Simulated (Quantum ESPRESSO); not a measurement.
**A series of single points on GaP**

System: GaP (R-3m, 4 atoms in the cell).
Method: Kohn-Sham DFT of a periodic cell, LDA, GBRV 1.5 LDA, no spin polarisation (Quantum ESPRESSO 7.5).

The 7 runs differ only in the geometry, by an even scaling of the cell at fixed fractional positions. The structure derives from a Materials Project entry.

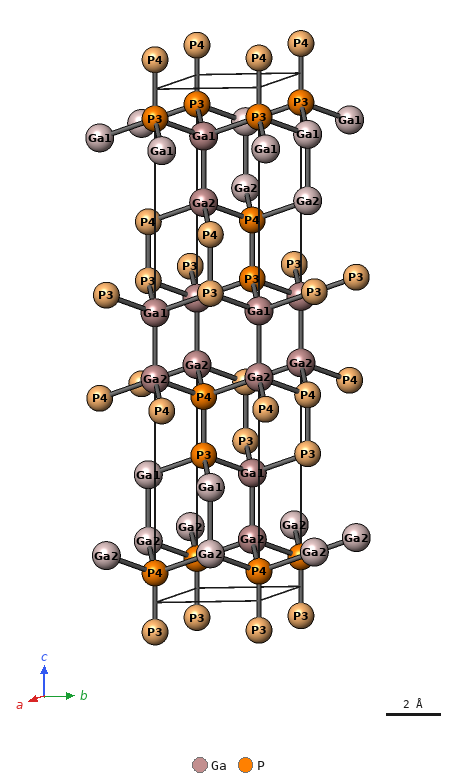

Figure 1. The structure of run 4 (ball-and-stick view of the cell 3 times as large as that of the calculation, set on its symmetry axes, seen slightly off an axis; neighbours outside the cell are drawn fainter; atoms are numbered from 1 in the order of the input). An atom can appear more than once, as a periodic image.

## Input of run 4
```
&CONTROL
  calculation = 'scf'
  prefix = 'pwscf'
  outdir = './tmp'
  pseudo_dir = './pseudo'
  tstress = .true.
  disk_io = 'nowf'
/
&SYSTEM
  ibrav = 0
  nat = 4
  ntyp = 2
  ecutwfc = 56
  ecutrho = 448
  nbnd = 33
  occupations = 'smearing'
  smearing = 'fd'
  degauss = 0.00367493
/
&ELECTRONS
  conv_thr = 8d-10
  electron_maxstep = 120
  mixing_beta = 0.5
/
ATOMIC_SPECIES
Ga    69.7230 ga_lda_v1.4.uspp.F.UPF
P     30.9738 p_lda_v1.5.uspp.F.UPF
CELL_PARAMETERS angstrom
   1.9430151755    1.1218003346    6.4308101003
  -1.9430151755    1.1218003346    6.4308101003
   0.0000000000   -2.2436006692    6.4308101003
ATOMIC_POSITIONS crystal
Ga     0.5646280000    0.5646280000    0.5646280000
Ga     0.4353720000    0.4353720000    0.4353720000
P      0.9426110000    0.9426110000    0.9426110000
P      0.0573890000    0.0573890000    0.0573890000
K_POINTS automatic
8 8 8 0 0 0
```

Command:
```bash
OMP_NUM_THREADS=1 mpirun -n 2 pw.x -nk 2 -in pw.in > pw.out
```

Lattice vectors (Å) and fractional positions of run 4:
```
   1.943015    1.121800    6.430810
  -1.943015    1.121800    6.430810
   0.000000   -2.243601    6.430810
Ga  0.564628  0.564628  0.564628
Ga  0.435372  0.435372  0.435372
P   0.942611  0.942611  0.942611
P   0.057389  0.057389  0.057389
```

Run 6 differs from it as follows:
```diff
-   1.9430151755    1.1218003346    6.4308101003
-  -1.9430151755    1.1218003346    6.4308101003
-   0.0000000000   -2.2436006692    6.4308101003
+   1.9685840968    1.1365625582    6.5154357273
+  -1.9685840968    1.1365625582    6.5154357273
+   0.0000000000   -2.2731251164    6.5154357273
```

## Results, with one run withheld

| run | volume per atom (Å³) | free energy per atom, from the lowest run given (meV) | pressure (GPa) | gap on the mesh (eV) |
| --- | --- | --- | --- | --- |
| 1 | 19.764 | 0.00 | −0.27 | 0.71 |
| 2 | 20.185 | 2.77 | −1.94 | 0.72 |
| 3 | 20.605 | 9.68 | −3.42 | 0.72 |
| 4 | 21.026 | 20.27 | −4.74 | 0.71 |
| 5 | 21.446 | 34.11 | −5.91 | 0.70 |
| 6 | 21.867 | ? | ? | ? |
| 7 | 22.287 | 70.13 | −7.85 | 0.66 |

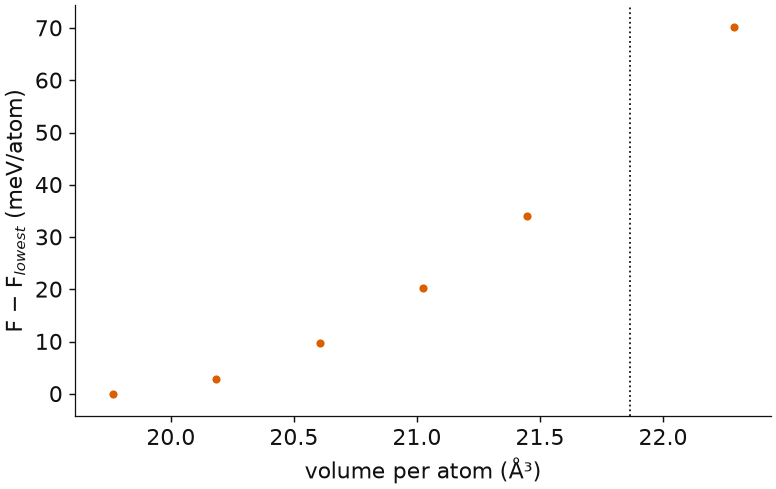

Figure 2. Free energy per atom of the runs given; the dotted line marks run 6.

What should run 6 give?

A cubic polynomial in V^(−2/3) (the Birch–Murnaghan form), fitted to the 6 runs given, misses them by at most 0.01 meV per atom. With x = V^(−2/3) − 0.13197 Å⁻², it reads F = 15.65 − 6178.5 x + 6.0117e+05 x² + 1.4825e+06 x³ (meV per atom). At run 6 it gives 50.86 meV per atom, and the run itself gives 50.84. The slope of the fit gives a pressure −dF/dV of −6.88 GPa there, and the run prints −6.94 GPa. The two needn't agree exactly: the fit is approximate, and the printed stress is taken on a finite basis. The fit has no minimum inside this range. The gap on the mesh lies between 0.66 eV (run 7) and 0.72 eV (run 2); run 6 has 0.68 eV. These are gaps of this functional on this mesh, which can miss the band edges; they aren't the measured gap.

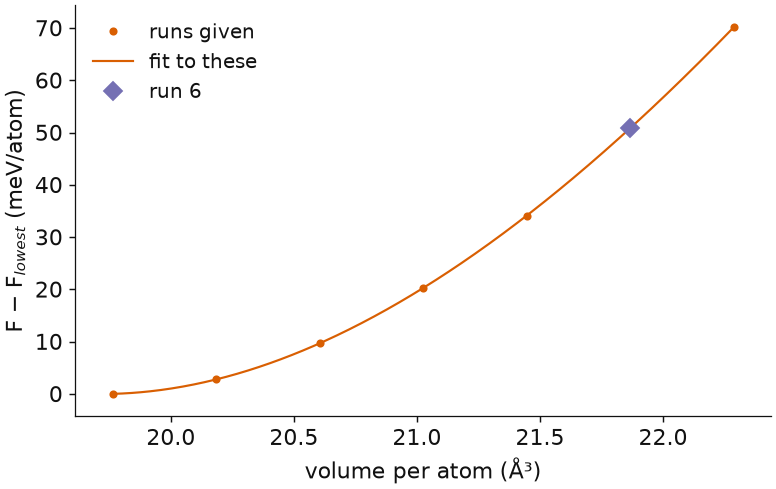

Figure 3. The fit and the withheld run.

## Some lines of the output (run 6)
```
[...]
     total energy              =    -861.13940041 Ry
     total energy              =    -861.10913726 Ry
     total energy              =    -861.13979134 Ry
     total energy              =    -861.14032950 Ry
     total energy              =    -861.14059037 Ry
     total energy              =    -861.14061471 Ry
     total energy              =    -861.14061706 Ry
     total energy              =    -861.14061707 Ry
     total energy              =    -861.14061708 Ry
     the Fermi energy is     7.1817 ev
!    total energy              =    -861.14061708 Ry
     The total energy is F=E-TS. E is the sum of the following terms:
     Computing stress (Cartesian axis) and pressure
          total   stress  (Ry/bohr**3)                   (kbar)     P=      -69.38
```

Timing: 7 timed runs behind this (LDA single point; inputs of 4 atoms) took 3.2 to 3.8 min of wall time each (median 3.5 min), on 2 MPI ranks of Intel Xeon 6975P-C (Granite Rapids). The hosts were shared, so the times are rough.
